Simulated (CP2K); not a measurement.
# Energy of Si along an even scaling of the cell

System: Si (2 atoms in the cell).
Method: Kohn-Sham DFT of a periodic cell, PBEsol, GTH-PBE with UZH-TZVP basis, no spin polarisation (CP2K 2026.2).

The 6 runs differ only in the geometry, by an even scaling of the cell at fixed fractional positions. The structure derives from a Materials Project entry.

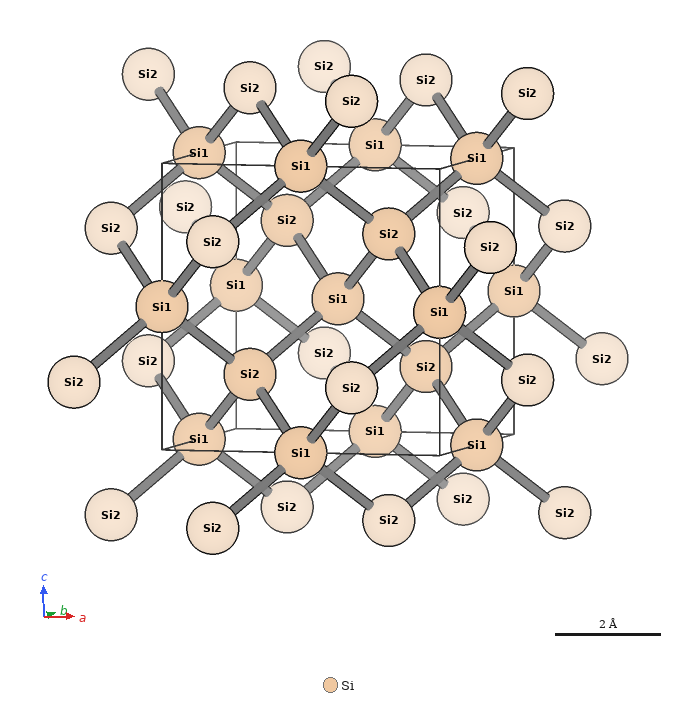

Figure 1. The structure of run 4 (ball-and-stick view of the cell 4 times as large as that of the calculation, set on its symmetry axes, seen at an oblique angle; neighbours outside the cell are drawn fainter; atoms are numbered from 1 in the order of the input).

## Input of run 4
```
&GLOBAL
  PROJECT si_eos
  RUN_TYPE ENERGY_FORCE
  PRINT_LEVEL LOW
&END GLOBAL
&FORCE_EVAL
  METHOD QS
  STRESS_TENSOR ANALYTICAL
  &DFT
    BASIS_SET_FILE_NAME BASIS_MOLOPT_UZH
    POTENTIAL_FILE_NAME POTENTIAL_UZH
    WFN_RESTART_FILE_NAME previous-RESTART.kp
    &MGRID
      CUTOFF 450
      REL_CUTOFF 60
      NGRIDS 5
    &END MGRID
    &QS
      METHOD GPW
      EPS_DEFAULT 1.0E-10
    &END QS
    &KPOINTS
      SCHEME MONKHORST-PACK 8 8 8
      GAMMA_CENTERED T
      SYMMETRY T
      SYMMETRY_BACKEND SPGLIB
    &END KPOINTS
    &SCF
      SCF_GUESS RESTART
      EPS_SCF 1.0E-6
      MAX_SCF 100
      ADDED_MOS 10
      CHOLESKY OFF
      EPS_EIGVAL 1.0E-7
      &DIAGONALIZATION ON
        ALGORITHM STANDARD
      &END DIAGONALIZATION
      &MIXING ON
        METHOD BROYDEN_MIXING
        ALPHA 0.4
        BETA 1.5
        NBUFFER 8
      &END MIXING
      &SMEAR ON
        METHOD FERMI_DIRAC
        ELECTRONIC_TEMPERATURE 580.23
      &END SMEAR
    &END SCF
    &XC
      &XC_FUNCTIONAL
        &GGA_X_PBE_SOL
        &END GGA_X_PBE_SOL
        &GGA_C_PBE_SOL
        &END GGA_C_PBE_SOL
      &END XC_FUNCTIONAL
    &END XC
    &PRINT
      &KPOINTS ON
      &END KPOINTS
      &MULLIKEN ON
      &END MULLIKEN
      &MO ON
        ENERGIES T
        OCCUPATION_NUMBERS T
        &EACH
          QS_SCF 0
        &END EACH
        ADD_LAST NUMERIC
      &END MO
    &END PRINT
  &END DFT
  &SUBSYS
    &CELL
      ABC 3.8747715186 3.8747715187 3.8747715187
      ALPHA_BETA_GAMMA 59.9999999986 59.9999999987 59.9999999990
      PERIODIC XYZ
    &END CELL
    &COORD
      SCALED
      Si  0.5000000000 0.5000000000 0.5000000000
      Si  0.7500000000 0.7500000000 0.7500000000
    &END COORD
    &KIND Si
      BASIS_SET TZVP-MOLOPT-PBE-GTH-q4
      POTENTIAL GTH-PBE-q4
    &END KIND
    &PRINT
      &ATOMIC_COORDINATES ON
      &END ATOMIC_COORDINATES
      &CELL ON
      &END CELL
    &END PRINT
  &END SUBSYS
  &PRINT
    &FORCES ON
    &END FORCES
    &STRESS_TENSOR ON
    &END STRESS_TENSOR
  &END PRINT
&END FORCE_EVAL
```

Command:
```bash
OMP_NUM_THREADS=1 cp2k.psmp -i si_eos.inp -o si_eos.out
```

Lattice vectors (Å) and fractional positions of run 4:
```
   3.874772    0.000000    0.000000
   1.937386    3.355651    0.000000
   1.937386    1.118550    3.163738
Si  0.500000  0.500000  0.500000
Si  0.750000  0.750000  0.750000
```

Run 3 has the same physical settings and fractional positions; its lattice vectors (Å) are:
```
   3.823444    0.000000    0.000000
   1.911722    3.311200    0.000000
   1.911722    1.103733    3.121829
```

## Results, with one run withheld

| run | volume per atom (Å³) | free energy per atom, from the lowest run given (meV) | pressure (GPa) | gap on the mesh (eV) |
| --- | --- | --- | --- | --- |
| 1 | 18.955 | 26.49 | 7.04 | 0.47 |
| 2 | 19.358 | 11.85 | 4.65 | 0.51 |
| 3 | 19.761 | ? | ? | ? |
| 4 | 20.568 | 0.00 | −1.21 | 0.63 |
| 5 | 20.971 | 5.06 | −2.79 | 0.66 |
| 6 | 21.375 | 13.90 | −4.21 | 0.70 |

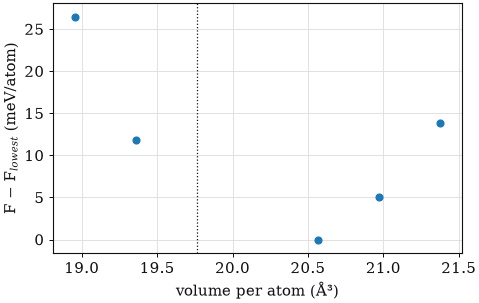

Figure 2. Free energy per atom of the runs given; the dotted line marks run 3.

Fit the runs given and predict run 3.

A cubic polynomial in V^(−2/3) (the Birch–Murnaghan form), fitted to the 5 runs given, misses them by at most 0.01 meV per atom. With x = V^(−2/3) − 0.13478 Å⁻², it reads F = −0.9878 + 478.92 x + 7.0888e+05 x² + 5.6375e+05 x³ (meV per atom). At run 3 it gives 2.92 meV per atom, and the run itself gives 2.91. The slope of the fit gives a pressure −dF/dV of 2.49 GPa there, and the run prints 2.49 GPa. The fit has its minimum at 20.286 Å³ per atom, where V d²F/dV² gives 89.9 GPa: the bulk modulus at this level, since symmetry fixes the shape and the positions. The gap on the mesh goes, without turning, from 0.47 eV in run 1 to 0.70 eV in run 6; run 3 has 0.55 eV. These are gaps of this functional on this mesh, which can miss the band edges; they aren't the measured gap.

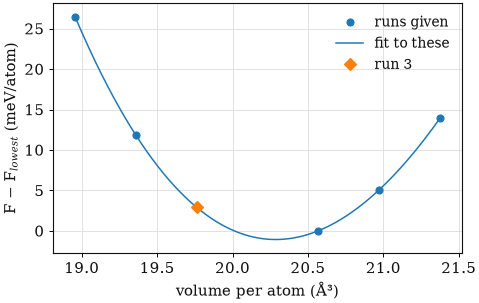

Figure 3. The fit and the withheld run.

## Some lines of the output (run 3)
```
[...]
  Fermi energy:                                                 0.20946452236211
  Total energy:                                                -7.85387067587466
  Total energy (extrapolated to T->0):                         -7.85386986591192
 MO| E(Fermi):            0.209465 a.u.          5.699820 eV
 MO| Band gap:            0.144294 a.u.          3.926430 eV
 MO| Band gap:            0.132315 a.u.          3.600474 eV
 MO| Band gap:            0.118587 a.u.          3.226904 eV
 MO| Band gap:            0.134253 a.u.          3.653210 eV
 MO| Band gap:            0.135920 a.u.          3.698584 eV
 MO| Band gap:            0.140053 a.u.          3.811043 eV
 MO| Band gap:            0.176364 a.u.          4.799115 eV
 MO| Band gap:            0.203432 a.u.          5.535674 eV
 MO| Band gap:            0.207154 a.u.          5.636947 eV
 MO| Band gap:            0.182004 a.u.          4.952583 eV
```

Timing: 6 timed runs behind this (PBEsol single point; inputs of 2 atoms) took 26 to 31 s of wall time each (median 29 s), on one thread of Arm Neoverse V2. The hosts were shared, so the times are rough.
